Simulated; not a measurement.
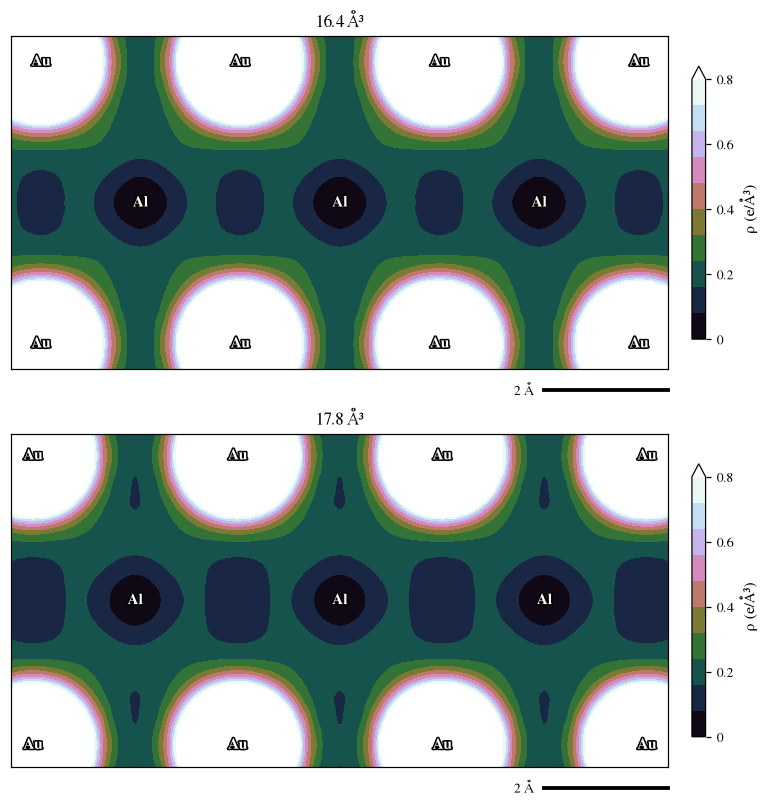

AlAu. The valence electron density of cells scaled evenly to different volumes (given per atom above each panel), on the (101̄) plane of each (indices in the axes of the cell below), at one length scale and on one colour scale.

A structure from a database of computed crystals, not necessarily the ambient phase.

Computed with an electronic-structure code, Kohn-Sham DFT of a periodic cell, LDA, built-in PAW.

Core electrons are frozen (PAW), and the valence fields are smoothed inside the atomic spheres.

The largest cell:

```cif
data_structure
_symmetry_space_group_name_H-M 'P 1'
_symmetry_Int_Tables_number 1
_cell_length_a 3.2872
_cell_length_b 3.2872
_cell_length_c 3.2872
_cell_angle_alpha 90.000
_cell_angle_beta 90.000
_cell_angle_gamma 90.000
_cell_volume 35.52
loop_
_atom_site_label
_atom_site_type_symbol
_atom_site_fract_x
_atom_site_fract_y
_atom_site_fract_z
_atom_site_occupancy
Au1 Au 0.50000 0.50000 0.50000 1
Al1 Al 0.00000 0.00000 0.00000 1
```

| volume (Å³/atom) | Al–Au contact in the plane (Å) | ρ at its midpoint (e/Å³) | pressure (GPa) | 
| --- | --- | --- | --- |
| 16.42 | 2.773 | 0.293 | −6.0 | 
| 16.75 | 2.792 | ? | ? | 
| 17.76 | 2.847 | 0.260 | −12.1 | 

> What values belong in the row with question marks?

Over the known rows ln ρ falls by 1.61 per Å of Al–Au distance (the line through the two), which gives 0.284 e/Å³ at 2.792 Å; the calculation gives 0.285 e/Å³. For the pressure, a straight line in volume between the neighbouring rows gives −7.5 GPa; the calculation gives −7.9, lower because pressure rises ever faster on compression.

Time and hardware: 3 timed runs behind this (LDA single point; inputs of 2 atoms) took 1.5 to 1.8 s of wall time each, on 2 threads of Intel Xeon at 2.5 GHz (Skylake/Cascade Lake). Launch command: `dft run input.yaml --threads 2 --pin off --max-ram 5632MiB --backend cpu --events-out ev --progress --plain --runs-dir out`. The hosts were shared, so the times are rough. The program was a development build.
